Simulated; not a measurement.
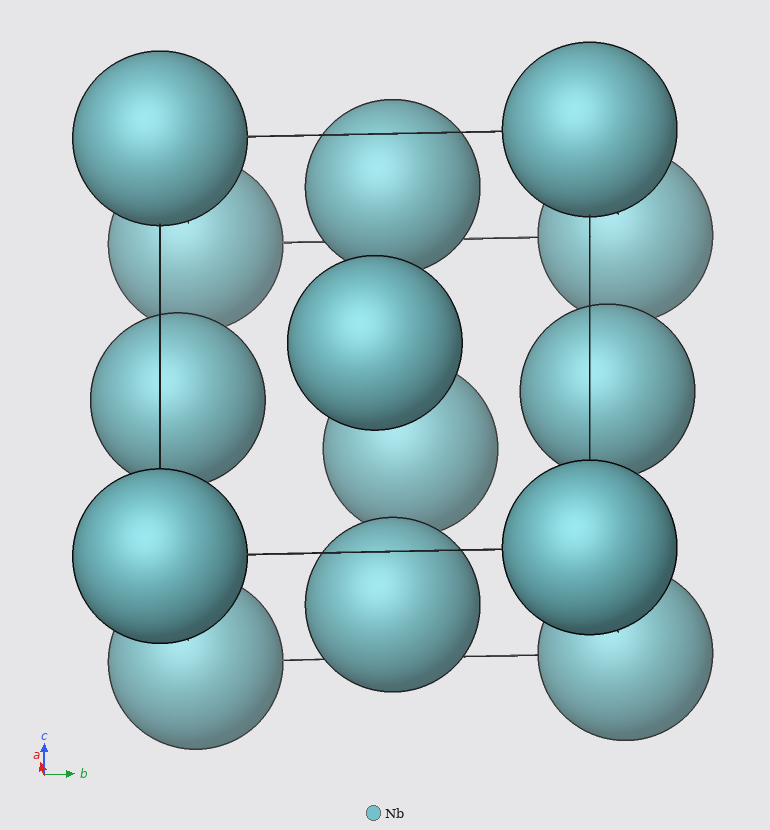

The image is a spheres-only drawing of a crystal, viewed from a general direction. The edges of the conventional unit cell are marked.

How many atoms count towards one cell?

4 (niobium), counting shared atoms by their share.

Lattice type?

Face-centred cubic.

What is the Hermann-Mauguin symbol of the space group?

Fm-3m (No. 225), with Nb on 4a.

Give the prototype.

Face-centred cubic (Cu type).

Origin of the cell: a structure as deposited in the Crystallography Open Database. The cell was then strained or its atoms displaced on purpose. It was run through an electronic-structure code as a DFT input.

At this level of theory the run's own cell isn't at rest (compressed, at 6 GPa), so its distances can differ from those at equilibrium, the more so the softer the solid.

Cost: the PBEsol single point behind this took 2.6 s of wall time on one thread of Arm Neoverse V2, with a peak memory of 0.32 GiB. The host was shared, and the program was a development build.
